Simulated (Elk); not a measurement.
Structure data:

```cif
data_structure
_symmetry_space_group_name_H-M 'P 1'
_symmetry_Int_Tables_number 1
_cell_length_a 5.1320
_cell_length_b 5.1320
_cell_length_c 5.1320
_cell_angle_alpha 90.000
_cell_angle_beta 90.000
_cell_angle_gamma 90.000
_cell_volume 135.16
loop_
_atom_site_label
_atom_site_type_symbol
_atom_site_fract_x
_atom_site_fract_y
_atom_site_fract_z
_atom_site_occupancy
Nd1 Nd 0.50000 0.00000 0.00000 1
N1 N 0.00000 0.00000 0.00000 1
Nd2 Nd 0.50000 0.50000 0.50000 1
N2 N 0.00000 0.50000 0.50000 1
Nd3 Nd 0.00000 0.00000 0.50000 1
N3 N 0.50000 0.00000 0.50000 1
Nd4 Nd 0.00000 0.50000 0.00000 1
N4 N 0.50000 0.50000 0.00000 1
```

Interpret the file: composition, symmetry and coordination.

The solid is NdN. Space group: Fm-3m (No. 225). Lattice: face-centred cubic. The arrangement is known as rock salt (NaCl type). Cell content: 4 Nd, 4 N, that is 4 formula units. The coordination shell of Nd holds six N in an octahedral arrangement at 2.57 Å. N is surrounded by six Nd in an octahedral arrangement at 2.57 Å. The bonds build a three-dimensional framework.

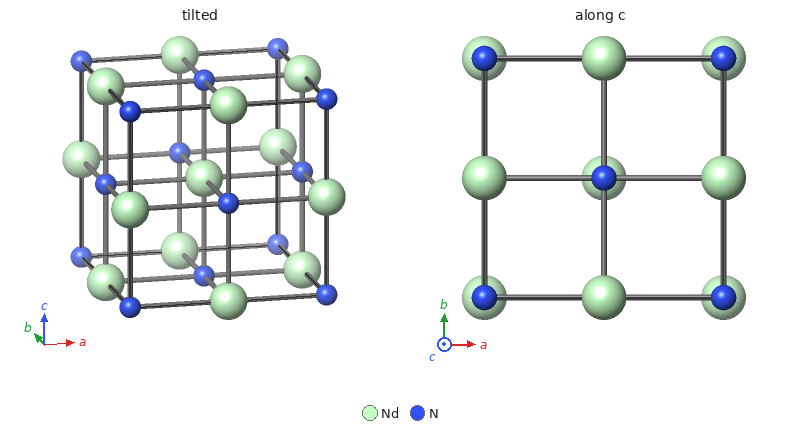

A ball-and-stick rendering, viewed slightly off an axis and along the c axis. The conventional unit cell is drawn as a box. Colours: neodymium light green, nitrogen blue.

The structure comes from a structure as deposited in the Crystallography Open Database. Earlier steps of the study may have refined or changed the cell and positions. A calculation with Elk used it as input.

The Elk run behind this (2 atoms in its input) took 8.5 min of wall time on one thread of Arm Neoverse V1. Launch command: `OMP_NUM_THREADS=1 elk`. The host was shared with other jobs.
